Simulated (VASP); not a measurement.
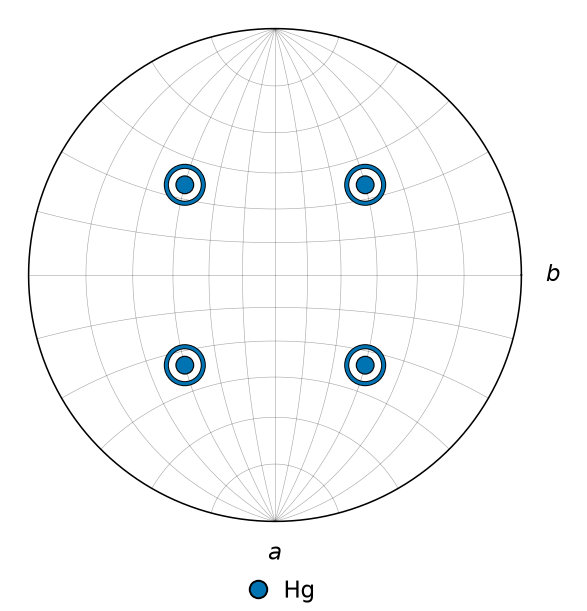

Crystal: YHg, an entry of the Crystallography Open Database, as set up for an electronic-structure calculation. Directions from one yttrium atom at (1/2, 1/2, 1/2) to its bonded neighbours, in stereographic projection down c (filled: above the plane of the page or in it, open: below). All values are computed from the atomic coordinates in the standard setting (tolerance 0.002 Å).

Neighbours are counted up to 3.57 Å for Hg.

```yaml
crystal:
  lattice:
    - [3.68000, 0.00000, 0.00000]
    - [0.00000, 3.68000, 0.00000]
    - [0.00000, 0.00000, 3.68000]
  atoms:
    - { symbol: Hg, position: [0.00000, 0.00000, 0.00000] }
    - { symbol: Y, position: [0.50000, 0.50000, 0.50000] }
```

> How many neighbours are there, and at what angles?

8: 8 Hg at 3.19 Å. Angles between bonds: 71° (12×), 109° (12×), 180° (4×).

> What is the site's symmetry in the crystal?

Point group m-3m (Oh), order 48: three fourfold axes, four threefold axes, six twofold axes, nine mirror planes, an inversion centre. In Pm-3m, No. 221 this is Wyckoff position 1b.

Cost: the PBE single point behind this (2 atoms in its input) took 10 s of wall time on one MPI rank of Intel Xeon Platinum 8559C (Emerald Rapids). Command: `mpirun -np 1 vasp_std > vasp.out`. The host was shared with other jobs, which can slow a run.
